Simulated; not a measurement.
System: BeS, space group F-43m (No. 216).

Input of the run:
```
crystal:
  lattice:
    - [0.0, 2.2894646235, 2.2894646235]
    - [2.2894646235, 0.0, 2.2894646235]
    - [2.2894646235, 2.2894646235, 0.0]
  atoms:
    - { symbol: Be, position: [0.0, 0.0, 0.0] }
    - { symbol: S, position: [0.75, 0.75, 0.75] }
basis:
  ecutwfc: 420
kpoints:
  mp_grid: { grid: [8, 8, 8] }
hamiltonian:
  xc: pbe
scf:
  occupations: { method: fixed }
output:
  eigenvalues: true
phonons:
  method: dfpt
  dielectric: true
  rigid_motions: translations
  eigenvectors: true
```

Launched with:
```bash
dft run input.yaml --threads 1 --pin off --max-ram 1228MiB --backend cpu --events-out ev --progress --plain --runs-dir out
```

Method: optical phonons of an insulator on the approach to the zone centre along x, y and z with the field of polar modes, imaginary frequencies are negative; plane waves with PAW datasets. Level: PBE, no spin polarisation.

- wave cutoff: 420 eV
- k mesh: 8×8×8
- occupations: fixed
- pressure: 25 GPa

What does the calculation give for the polar optical modes, transverse and longitudinal, approaching the zone centre along x?

The transverse (TO, twofold) lines lie at 723.0 and the longitudinal (LO) ones at 788.1 cm⁻¹, the same along x, y and z by the cubic symmetry.

```json
{"at": "x", "frequency (cm⁻¹)": "723.0", "degeneracy": "2", "dipole strength ((D/Å)²/amu)": "12.5"}
{"at": "x", "frequency (cm⁻¹)": "788.1", "degeneracy": "1", "dipole strength ((D/Å)²/amu)": "6.25"}
```

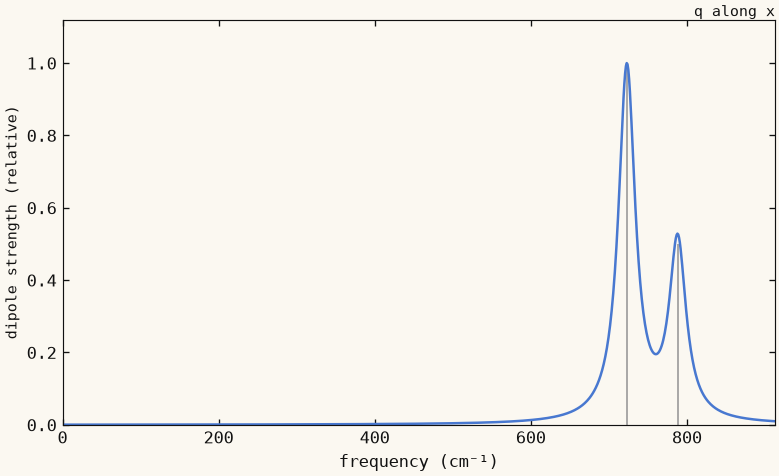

Lines are broadened by Lorentzians of 26 cm⁻¹ full width; the spectrum is scaled to its strongest line.

The PBE phonon run behind this needed 9 s on one thread of Intel Xeon 6975P-C (Granite Rapids). The host was shared with other jobs. The program was a development build.
